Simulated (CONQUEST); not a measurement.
Run report: HfN, density-of-states run

System: HfN (4 atoms in the cell).
Method: Kohn-Sham DFT of a periodic cell, PBEint, PseudoDojo NC PBEsol, no spin polarisation (CONQUEST 1.3).

The structure derives from an entry of the Crystallography Open Database.

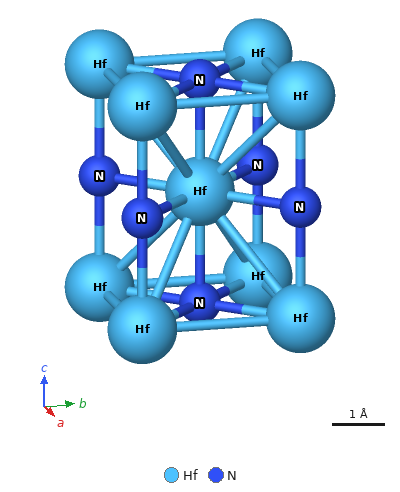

The structure as given in the input (ball-and-stick view of the cell of the calculation, seen slightly off an axis). Near neighbours in the crystal (not all of them lie inside the picture): Hf has 12 Hf at 3.17 to 3.24 Å and 6 N at 2.24 to 2.27 Å; N has 6 Hf at 2.24 to 2.27 Å.

### The input
```
IO.Title HfN
IO.Coordinates coords.dat
IO.FractionalAtomicCoords T
IO.Iprint 2
IO.Iprint_init 1
General.NumberOfSpecies 2
General.PseudopotentialType hamann
General.FunctionalType -60062
General.DifferentFunctional T
AtomMove.TypeOfRun static
AtomMove.FullStress T
Grid.GridCutoff 120
DM.SolutionMethod diagon
Diag.MPMesh T
Diag.GammaCentred T
Diag.MPMeshX 4
Diag.MPMeshY 4
Diag.MPMeshZ 3
Diag.kT 0.00099223
minE.SCTolerance 1e-6
SC.MaxIters 100
IO.AtomChargeOutput T
SC.LinearMixingFactor 0.7
General.NeutralAtomProjector T
SC.MaxPulay 3
IO.writeDOS T
IO.write_proj_DOS T
%block ChemicalSpeciesLabel
1 178.490 Hf
2 14.010 N
%endblock
```

Command:
```bash
Conquest, then PostProcessCQ with the Process lines added to Conquest_input
```

### What the program printed
```
Simulation cell dimensions:     6.1222 a0 x     5.9883 a0 x     8.4540 a0

      Atomic coordinates (a0)
         Atom         X         Y         Z  Species
            1    0.0000    0.0000    0.0000        1
            2    3.0611    2.9942    4.2270        1
            3    0.0000    0.0000    4.2270        2
            4    3.0611    2.9942    0.0000        2

         Monkhorst-Pack mesh:   4 x   4 x   3 gamma-centred
        This calculation includes non-local pseudopotentials,
         with a maximum core radius of      8.18838327

    Job title: HfN
    Job to be run: static calculation

    Ground state search:
      Support functions represented with PAO basis
      1:1 PAO to SF mapping
      Non-spin-polarised electrons
      Solving for the K matrix using diagonalisation
      Using Fermi-Dirac smearing

    Integration grid size:     32 x   32 x   48

    Integration grid spacing:  0.191 a0 x 0.187 a0 x 0.176 a0

    Number of species:  2
    --------------------------------------------------------
    |   #  mass (au)  Charge (e)  SF Rad (a0)  NSF  Label  |
    --------------------------------------------------------
    |   1    178.490      12.000        8.418   19  Hf     |
    |   2     14.010       5.000        5.740   13  N      |
    --------------------------------------------------------
          SCF tolerance:                 0.00000100
          SCF iterations:               100

    LibXC version:  6. 2. 2
    Using the GGA functional PBE for hybrid interfaces
    Using the GGA functional PBE for hybrid interfaces

           radial cut-off to be used is taken to be max PAO cut-off radius for this species:    8.188383

           greatest ang. mom. for making density from PAOs:  2

           radial cut-off to be used is taken to be max PAO cut-off radius for this species:    5.483972

           greatest ang. mom. for making density from PAOs:  2
    Minimum blocs/proc is      768. Maximum blocs/proc is      768
    set_atom_dens: In set_atomic_density, electrons :      34.000000000000
 matrix_size & matrix_size_padH =           64          64

    Screened ion int: energy:     -89.204938105810 Ha

    new_SC_potl: Starting.  Tolerance:  0.10000E-05

    PulayMixSC: Starting Pulay mixing, A_up =  0.700 A_dn =  0.700
    PulayMixSC: Spin non-polarised calculation.
          Harris-Foulkes Energy            :      -137.916860120894796 Ha
          GroundState Energy (E-(1/2)TS)   :      -137.916936530491654 Ha
          Free Energy (E-TS)               :      -137.917012940088483 Ha
          DFT Total Energy                 :      -137.874262337655182 Ha
          Total number of electrons        :        34.000000000000860
    PulayMixSC: Pulay iteration     1 residual:              0.47933E-02
          Harris-Foulkes Energy            :      -137.930792035052718 Ha
          GroundState Energy (E-(1/2)TS)   :      -137.931011369485617 Ha
          Free Energy (E-TS)               :      -137.931230703918516 Ha
          DFT Total Energy                 :      -137.844331715810625 Ha
          Total number of electrons        :        34.000209467478072
    PulayMixSC: Pulay iteration     2 residual:              0.43103E-02
          Harris-Foulkes Energy            :      -137.909692950633598 Ha
          GroundState Energy (E-(1/2)TS)   :      -137.909769264381282 Ha
          Free Energy (E-TS)               :      -137.909845578128966 Ha
          DFT Total Energy                 :      -137.902633060038056 Ha
          Total number of electrons        :        34.000238702494734
    PulayMixSC: Pulay iteration     3 residual:              0.12901E-02
          Harris-Foulkes Energy            :      -137.907793138977240 Ha
          GroundState Energy (E-(1/2)TS)   :      -137.907864225546717 Ha
          Free Energy (E-TS)               :      -137.907935312116194 Ha
          DFT Total Energy                 :      -137.907783881333444 Ha
          Total number of electrons        :        34.000297555718404
    PulayMixSC: Pulay iteration     4 residual:              0.83423E-04
          Harris-Foulkes Energy            :      -137.907791067445743 Ha
          GroundState Energy (E-(1/2)TS)   :      -137.907862422025403 Ha
          Free Energy (E-TS)               :      -137.907933776605091 Ha
          DFT Total Energy                 :      -137.907790686095211 Ha
          Total number of electrons        :        34.000302944499758
    PulayMixSC: Pulay iteration     5 residual:              0.14334E-04
          Harris-Foulkes Energy            :      -137.907790538090893 Ha
          GroundState Energy (E-(1/2)TS)   :      -137.907861954263240 Ha
          Free Energy (E-TS)               :      -137.907933370435586 Ha
          DFT Total Energy                 :      -137.907790494824837 Ha
          Total number of electrons        :        34.000303267475466
    PulayMixSC: Pulay iteration     6 residual:              0.36255E-05
          Harris-Foulkes Energy            :      -137.907790807879394 Ha
          GroundState Energy (E-(1/2)TS)   :      -137.907862265079984 Ha
          Free Energy (E-TS)               :      -137.907933722280575 Ha
          DFT Total Energy                 :      -137.907790795210872 Ha
          Total number of electrons        :        34.000302604113536
    PulayMixSC: Pulay iteration     7 residual:              0.16118E-05
          Harris-Foulkes Energy            :      -137.907791257199335 Ha
          GroundState Energy (E-(1/2)TS)   :      -137.907862695991838 Ha
          Free Energy (E-TS)               :      -137.907934134784341 Ha
          DFT Total Energy                 :      -137.907791257061263 Ha
          Total number of electrons        :        34.000302979170726
    PulayMixSC: Pulay iteration     8 residual:              0.15844E-06
    PulayMixSC: Reached SCF tolerance of  0.15844E-06 after      8 iterations
      | Number of electrons      =        34.000303
      |* band energy as 2Tr[K.H] =       -39.176267726353807 Ha
      |  screened ion-ion energy =       -89.204938105809930 Ha
      |  Ha correction           =        -0.159576799826601 Ha
      |  XC correction           =        -9.367006742532238 Ha
      | GS Energy as E-(1/2)TS   =      -137.907862695991838 Ha
      | Free Energy as E-TS      =      -137.907934134784341 Ha
      |* Harris-Foulkes energy   =      -137.907791257199335 Ha
      |* DFT total energy        =      -137.907791257061263 Ha
      |  estimated accuracy      =        -0.000000000138073 Ha
    get_E_and_F: Change in energy during last step of electronic optimisation: -0.44932E-06

    BIBLIOGRAPHY: Please consider citing the following references in the conquest.bib file

    CONQUEST:         Bowler2002pt, Miyazaki2004, Nakata2020
    Basis:            Bowler2019
    DM:               Bowler:2006xr
    Pseudopotentials: Hamann2013, Bowler2019
    XC references from LibXC:

    Warnings written to file Conquest_warnings; please check
```

### File coords.dat
```
    6.1221759616     0.0000000000     0.0000000000
    0.0000000000     5.9883077629     0.0000000000
    0.0000000000     0.0000000000     8.4540337487
4
  0.0000000000   0.0000000000   0.0000000000 1 T T T
  0.5000000000   0.5000000000   0.5000000000 1 T T T
  0.0000000000   0.0000000000   0.5000000000 2 T T T
  0.5000000000   0.5000000000   0.0000000000 2 T T T
```

### File PostProcessCQ.log
```
CONQUEST charge density conversion and STM image simulation

D. R. Bowler (UCL) and A. Nakata (NIMS)

  Creating projected density of states (pDOS); also generating DOS

  Calculating density of states (DOS)
    Reading k-points from eigenvalues file, not setting from input file
    Fermi level:     -0.41770 Ha   (=   -11.366 eV)
  Reading bands between   -0.100E+13Ha and    0.100E+13Ha
  Bands     1 to    64 were written out by CONQUEST
  DOS lower limit set by user:     -1.21770 Ha
  DOS upper limit set by user:      0.08230 Ha
  Sigma set by user:     0.005000 Ha
  Dividing DOS into   301 bins of width     0.004467 Ha
 iDOS_low is    8.5416666639999974
  DOS between      -1.238 Ha and Ef integrates to       16.907 electrons
  DOS between      -1.238 Ha and       0.102 Ha integrates to       42.233 electrons

  Calculating projected density of states (DOS)
    Resolving in l
    Producing pDOS for all atoms in cell
  Opening block file: hilbert_make_blk.dat
  Original run on        1 processors
  Results of integrating pDOS between      -1.238 and       0.102 Ha (electrons per atom).
       Atom       Total        l=0        l=1        l=2
          1      -0.113     -2.018     -1.437      3.342
          2      -0.113     -2.018     -1.437      3.342
          3       8.566      0.561      7.937      0.068
          4       8.566      0.561      7.937      0.068
  Integrated pDOS:      16.907 electrons
```

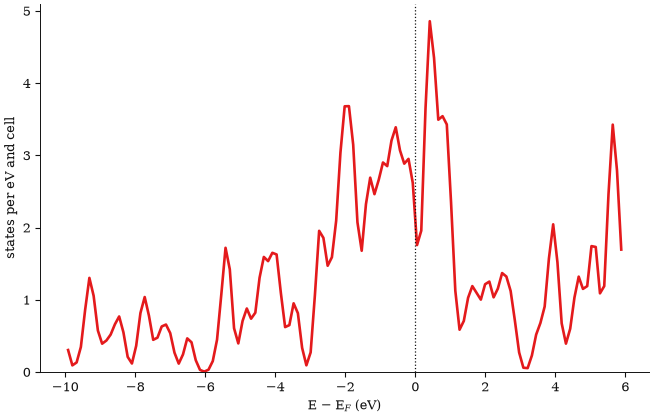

Density of states from the levels on the mesh of the run, whose fine structure reflects that mesh, with energies from the Fermi level of the run. At the top of the window the curve may fall because the computed bands end.

### Summary

- outcome: converged
- space group (tolerance 0.01 Å): Immm (71)
- electrons treated: 34
- free energy: −3752.6661 eV
- Fermi energy of the self-consistent step: −11.366 eV
- gap on the k-point mesh: none (metallic)
- hardware: 1 thread of Intel Xeon (Sapphire Rapids), 16 GiB of memory available, shared host
- wall time: 49 s
- peak memory: 0.66 GiB

### Notes

Settings noted for this run: SC.LinearMixingFactor set to 0.7; General.NeutralAtomProjector set to T; SC.MaxPulay set to 3. The settings depart from the standard set-up of this series, which can bear on the numbers. Further notes kept with the run: read_and_write: Functional in input file differs to pseudopotential but proceeding: -60062 -116133. Points of doubt noted for this run: potential of other functional. Spin–orbit coupling is left out, which matters for Hf.
